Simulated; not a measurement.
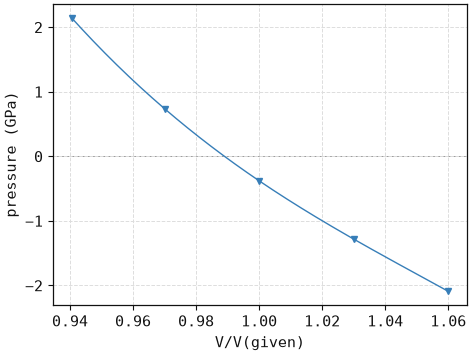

How it was computed, with an electronic-structure code: periodic Kohn-Sham DFT of a crystal at fixed atoms, scaled to the stated factor times the given cell; pressure positive in compression. Level: r2SCAN, no spin-orbit coupling.

```
           setting              value
            method  all-electron LAPW
        relativity             scalar
            k mesh           10×10×10
       occupations        Fermi–Dirac
    smearing width            0.05 eV
basis error target    0.25 (meV/atom)
           nucleus           Gaussian
```

Cell as given: a = 3.301 Å, b = 3.301 Å, c = 3.301 Å, α = 90.00°, β = 90.00°, γ = 90.00°; 2 atoms.

Figure. Pressure against V/V(given) for LiHg, space group Pm-3m (No. 221).

V(given) is 17.99 Å³/atom.

The pressure falls from 2.145 GPa at V/V(given) 0.941 to −2.092 GPa at 1.060, and changes sign near 0.990. The volume at zero pressure from a fit of the pressures is 17.8 Å³/atom. The bulk modulus from that fit is 36.9 GPa.

Keep in mind: no spin-orbit coupling on heavy atoms.

Timing: 5 timed runs behind this (inputs of 2 atoms) took 7.9 to 15 s of wall time each (median 8.2 s), on one thread of Intel Xeon 6975P-C (Granite Rapids). The hosts were shared with other jobs. The program was a development build.
